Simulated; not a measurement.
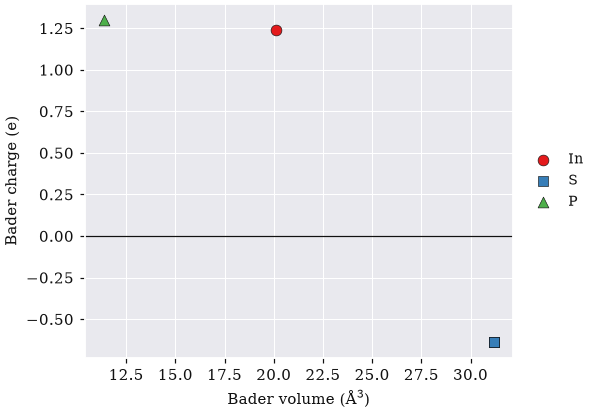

Bader charges of the atoms (positive: electrons lost), against the volumes of their basins.

Structure: InPS₄, space group I-4 (No. 82), 6 atoms in the cell.

Method: DFT PBE, scalar-relativistic, plane waves, PAW, no spin polarisation, 8×8×8 k mesh, 420 eV cutoff, Gaussian smearing of 0.02 eV.

Question: What are the charges by element?

Answer: The Bader charges are P +1.30 e, In +1.24 e and S −0.64 e. Summed over the cell, P gives up most (1.3 e) and S takes most (2.5 e).

Question: Which atoms take the most room?

Answer: S has the largest basins, 31.2 Å³ on average, and P the smallest, 11.4 Å³.

The PBE single point behind this (6 atoms in its input) took 2.9 min (wall time) on one thread of Intel Xeon Platinum 8488C (Sapphire Rapids). The host was shared with other jobs. The program was a development build.
